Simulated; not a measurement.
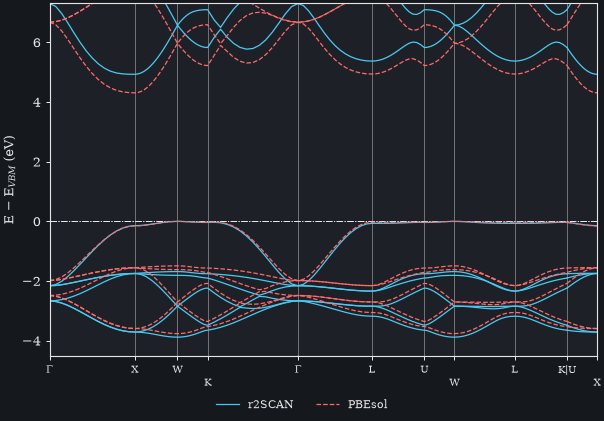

Band structures of fluorite-type PbF₂, space group Fm-3m, 3 atoms in the primitive cell (cubic a = 5.927 Å), by two methods on the same cell. Each is counted from its own valence-band top.

### How do the methods compare?

r2SCAN gives a gap of 4.93 eV along the path and PBEsol gives a gap of 4.31 eV along the path. Over the top 3 filled bands the two differ by 0.13 eV on average.

Settings. r2SCAN: built-in PAW, no spin polarisation, no spin-orbit coupling, 8×8×8 k mesh, 500 eV cutoff, Fermi-Dirac smearing of 0.05 eV. PBEsol: built-in PAW, no spin polarisation, no spin-orbit coupling, 8×8×8 k mesh, 420 eV cutoff, Fermi-Dirac smearing of 0.05 eV.

Spin-orbit coupling is left out, which matters for Pb. The PAW data sets were made with another functional.

Run times: of two timed runs behind this (inputs of 3 atoms), the shorter took 2 s of wall time and the longer 9.6 s, on 2 threads of AMD EPYC 7R43 (Zen 3) or Intel Xeon 6975P-C (Granite Rapids). The hosts were shared with other jobs. The program was a development build.
